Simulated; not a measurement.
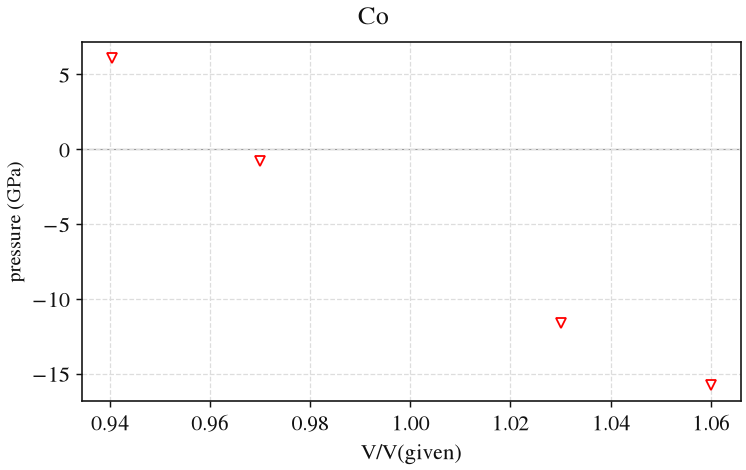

The plot gives the computed pressure against V/V(given) for Co, space group P6_3/mmc (No. 194).

Cell as given: a = 2.519 Å, b = 2.519 Å, c = 4.091 Å, α = 90.00°, β = 90.00°, γ = 120.00°; 2 atoms.

How it was computed, with an electronic-structure code: periodic Kohn-Sham DFT of a crystal at fixed atoms, scaled to the stated factor times the given cell; pressure positive in compression. Level: PBE, collinear spin. The state reached is ferromagnetic.

method frozen-core PAW; relativity scalar; k mesh 19×19×10; occupations Fermi–Dirac; smearing width 0.05 eV; wave cutoff 420 eV; PAW set soft_2.

V(given) is 11.24 Å³/atom.

The point at V/V(given) 1.000 is left out of the plot. What does the calculation give there?

| V/V(given) | pressure (GPa) |
| --- | --- |
| 1.000 | −6.7 |

Keep in mind: no gap: field gradients move with the k mesh; the moment on Co can depend on the start; the atomic fractions, and in a volume scan the shape, are frozen while scaling, which makes layered, chain and framework solids too stiff.

Cost: 5 timed runs behind this (inputs of 2 atoms) took 15 to 29 s of wall time each (median 21 s), on one thread of Arm Neoverse V1 (where recorded). Some hosts were shared, so the times are rough. The program was a development build.
